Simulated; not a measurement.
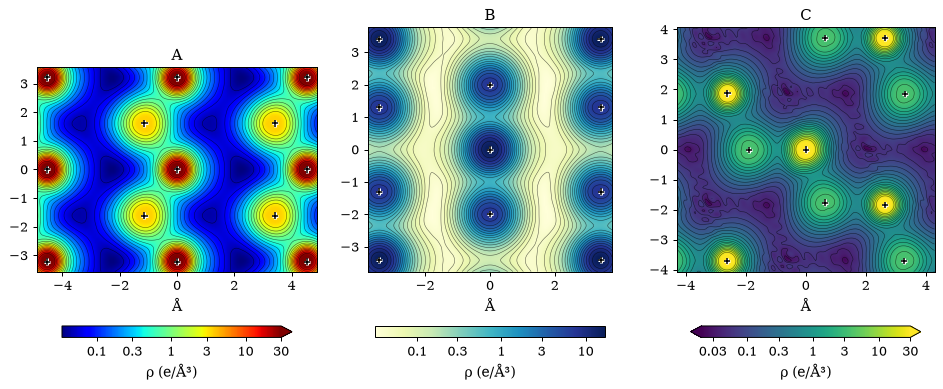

The valence electron density of 3 systems, each on a plane through atoms (crosses mark nuclei in the plane).

Level of theory: DFT PBE, scalar-relativistic, plane waves, PAW.

System 1: Sn₇O₁₆ (cell charge −3, with a compensating background) (cell with a defect), the (001) plane of the calculation cell. Spin-polarised.

System 2: GaN, the (101) plane of the conventional cell. Space group F-43m; a structure from a database of computed crystals, not necessarily the ambient phase.

```xyz
8
Lattice="4.5485 0.0000 0.0000 0.0000 0.0000 -4.5485 0.0000 4.5485 0.0000" Properties=species:S:1:pos:R:3 pbc="T T T"
Ga    2.2742    0.0000   -2.2742
Ga    0.0000    2.2742   -2.2742
Ga    0.0000    0.0000    0.0000
Ga    2.2742    2.2742    0.0000
N     3.4114    1.1371   -3.4114
N     1.1371    3.4114   -3.4114
N     1.1371    1.1371   -1.1371
N     3.4114    3.4114   -1.1371
```

System 3: Ga₁₅CoN₁₆ (cell charge +1, with a compensating background) (cell with a defect), the (010) plane of the calculation cell. Spin-polarised.

```
Co Ga N
1.0
    -4.54848   -4.54848    4.54848
     4.54848    4.54848    4.54848
    -4.54848    4.54848   -4.54848
Co Ga N
1 15 16
Direct
  0.74775 0.49656 0.74753
  0.00162 0.49771 0.50092
  0.74891 0.75042 0.50092
  0.24898 0.49779 0.24753
  0.99597 0.74478 0.24746
  0.74898 0.99779 0.24753
  0.50163 0.49827 0.99984
  0.24823 0.74432 0.99414
  0.99552 0.99703 0.99414
  0.74947 0.25043 0.99984
  0.50072 0.75057 0.74753
  0.24904 0.99785 0.74753
  0.00176 0.24952 0.74753
  0.49715 0.99812 0.49521
  0.24932 0.24596 0.49521
  0.49605 0.24485 0.24760
  0.98617 0.73497 0.98407
  0.24990 0.74784 0.74753
  0.99904 0.99871 0.74753
  0.49916 0.74955 0.49792
  0.24785 0.99666 0.49532
  0.00074 0.24796 0.49792
  0.74899 0.74727 0.24935
  0.49664 0.99596 0.24570
  0.24716 0.24545 0.24570
  0.99847 0.49779 0.24935
  0.74876 0.99915 0.99713
  0.50005 0.24886 0.99973
  0.25035 0.49756 0.99713
  0.75140 0.25791 0.74753
  0.50911 0.50020 0.74753
  0.74962 0.49843 0.51098
```

Q: Which map belongs to which system?

A: Panel A is system 2, GaN: the plane holds Ga and N. Ga–N (1.97 Å): ρ is about 0.71 e/Å³ halfway. Panel B is system 1, Sn₇O₁₆: the plane holds Sn and O. Sn–O (1.99 Å): the density is about 0.79 e/Å³ at the midpoint. Panel C is system 3, Ga₁₅CoN₁₆: the plane holds Co, Ga and N. Co–N (1.89 Å): the density is about 0.9 e/Å³ at the midpoint.

Wall-clock times: PBE cell relaxation (2 atoms), 12 s on one thread of Arm Neoverse V2; PBE relaxation (2 runs, 23 to 32 atoms), 3 to 4.3 min each on 4 threads of Arm Neoverse V1. Launch command of the longest: `dft run input.yaml --threads 4 --pin off --max-ram 10240MiB --backend cpu --events-out ev --progress --plain --runs-dir out`. This isn't a like-for-like benchmark. The hosts were shared, so the times are rough. The program was a development build.
